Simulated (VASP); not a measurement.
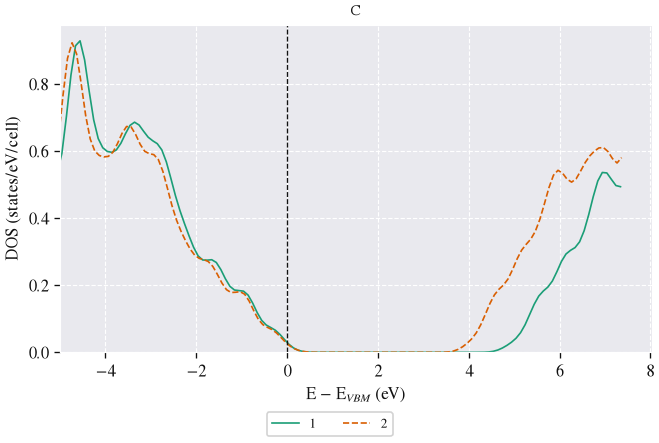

Total densities of states of diamond-type C, space group Fd-3m (No. 227), 2 atoms in the primitive cell (cubic a = 3.555 Å), by two methods on the same cell. The DOS curves are built from the levels of the k mesh with Gaussians 0.55 eV wide, which also blur the band edges; ripples of that width can come from the mesh. Each is counted from its own valence-band top.

Which curve is which? The methods: PBEsol, TB-mBJ.

1 is TB-mBJ; 2 is PBEsol. TB-mBJ gives a gap of 4.97 eV and PBEsol gives a gap of 4.03 eV.

Settings. TB-mBJ: VASP PAW PBE potentials, release 64 (C), no spin polarisation, no spin-orbit coupling, 12×12×12 k mesh, 520 eV cutoff, Gaussian smearing of 0.02 eV (VASP 6.6.1). PBEsol: VASP PAW PBE potentials, release 64 (C), no spin polarisation, no spin-orbit coupling, 12×12×12 k mesh, 520 eV cutoff, Gaussian smearing of 0.02 eV (VASP 6.6.1).

Gaps are the smallest over all k points computed. The PAW data sets were made with another functional. Diamond is metastable; the stable form of carbon is graphite. The cell was derived from a database entry in an earlier step, so it needn't be the measured one. TB-mBJ: this is a model potential built to give gaps, with no total energy. LDA, GGA and most meta-GGA functionals understate gaps.

Wall-clock times with 2 atoms in the input: PBEsol band structure, 16 s; TB-mBJ band structure, 39 s. They ran on one MPI rank of AMD EPYC 7R13 (Zen 3). Launch command: `mpirun -np 1 vasp_std > vasp.out`. This isn't a like-for-like benchmark. The hosts were shared with other jobs, which can slow a run.
